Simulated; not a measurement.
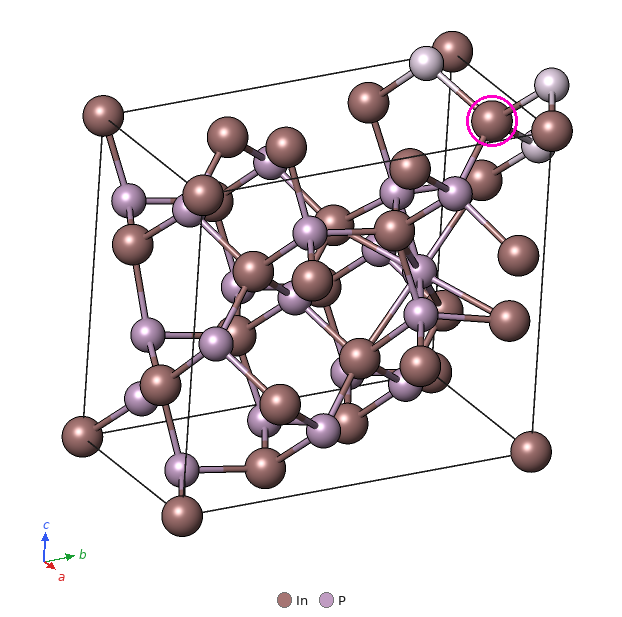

Ball-and-stick model, viewed slightly off an axis. The frame is the simulation cell; atoms at its boundary are shown with their periodic copies. The neighbours of the ringed atom that lie outside the box are added in fainter colours.

The composition is In18P19.

How far does the bonding extend?

Answer. The bonds build a three-dimensional framework.

Which atom does the ring mark, and what are its neighbours?

Answer. It is an indium atom, bonded to four P in a tetrahedral arrangement.

Source of the structure: a structure listed in the Materials Project, repeated into a supercell with a point defect put in. The atoms were relaxed in a fixed cell with DFT PBE, scalar-relativistic, plane waves, PAW.

Cost: the PBE relaxation behind this (37 atoms in its input) needed 14 min (wall time) on 4 threads of Arm Neoverse V1, with a peak memory of 3.9 GiB. The host was shared with other jobs. The program was a development build.
